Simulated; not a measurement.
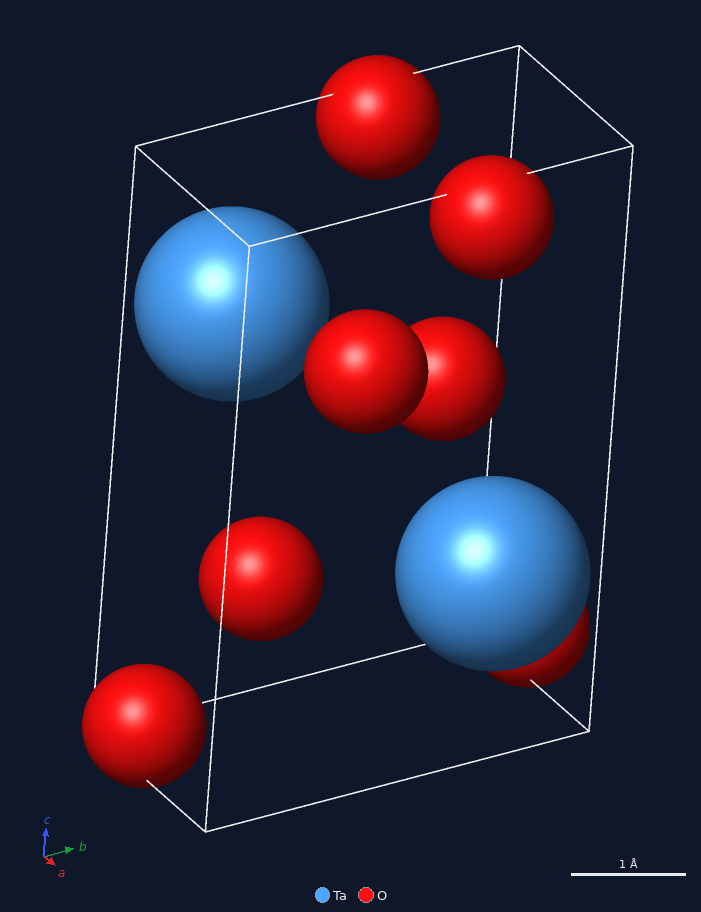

A spheres-only rendering, viewed slightly off an axis. The wireframe shows the simulation cell.

```xyz
7
Lattice="2.6126 2.3495 0.0000 2.6126 -2.3495 0.0000 1.8282 0.0000 -5.5606" Properties=species:S:1:pos:R:3 pbc="T T T"
Ta    2.4702    0.0000   -4.0614
Ta    4.5832    0.0000   -1.4991
O     1.1082    0.7707   -0.3670
O     5.9452    0.7707   -5.1936
O     4.3206    0.8505   -3.7645
O     2.7328    0.8505   -1.7961
O     3.5267   -1.4050   -2.7803
```

Level of theory and settings: unnamed code, DFT, PAW plane waves, r2SCAN, 500 eV cutoff, 7×7×4 k-mesh, Fermi-Dirac smearing of 0.1 eV, no spin polarisation. The pressure of the cell is 24 GPa.

What does a Bader analysis give?

Ta +2.96 e; O -1.25 to -1.15 e.

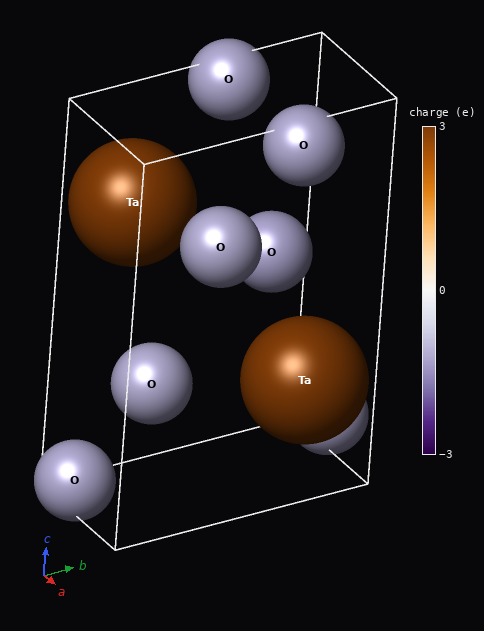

The atoms coloured by those charges.

The structure is a measured structure from the Crystallography Open Database; no relaxation was done. It was run through an electronic-structure code as a DFT input.

At this level of theory the cell isn't at rest (compressed, at 24 GPa and force components up to 7.6 eV/Å), so its distances can differ from those at equilibrium, the more so the softer the solid.

The run behind this (7 atoms in its input) took 2.2 min of wall time on one thread (processor not recorded). The program was a development build.
